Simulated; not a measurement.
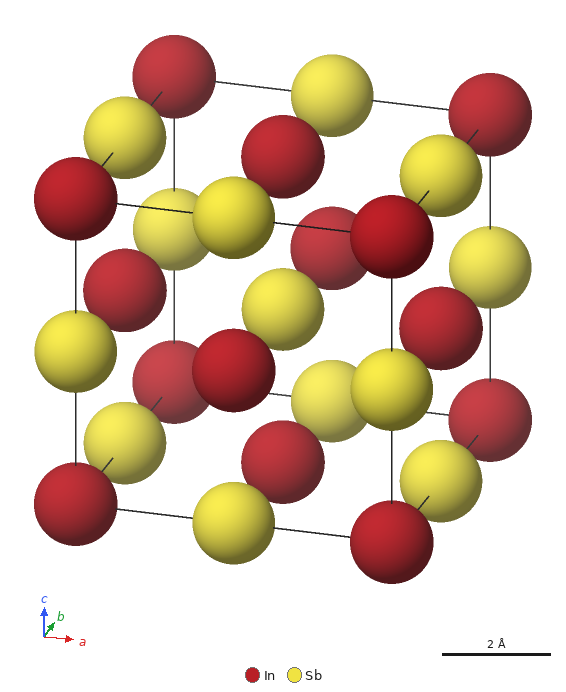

This is a symmetric starting cell of InSb. A spheres-only model of the conventional cell (4 times the calculation's cell), seen from a free direction. Lengths and directions refer to the drawn axes.

The calculation used DFT PBE, scalar-relativistic, plane waves, PAW. Settings: plane-wave cutoff 420 eV; k-point mesh 12 × 12 × 12; occupations gaussian; smearing width 0.1 eV; no spin polarisation.

Now this is done to it. All lengths are scaled by −1.3 % (volume −3.8 %), the atoms keeping their fractional coordinates. No relaxation follows. The starting cell wasn't computed here and needn't be at equilibrium, so the pressure needn't be due to the change alone.

Q: What is the effect?

A: The pressure is 2.1 GPa (not all of it need come from the change, since the unchanged cell can be under pressure at this level too). All forces vanish by symmetry. Some distances before and after: In–Sb 3.074 → 3.035 Å. The space group stays Fm-3m (No. 225).

Timing: the PBE single point behind this (2 atoms in its input) took 6.4 s of wall time on one thread (processor not recorded). Launch command: `dft run input.yaml --threads 1 --pin off --max-ram 1331MiB --backend cpu --events-out ev --progress --plain --runs-dir out`. The program was a development build.
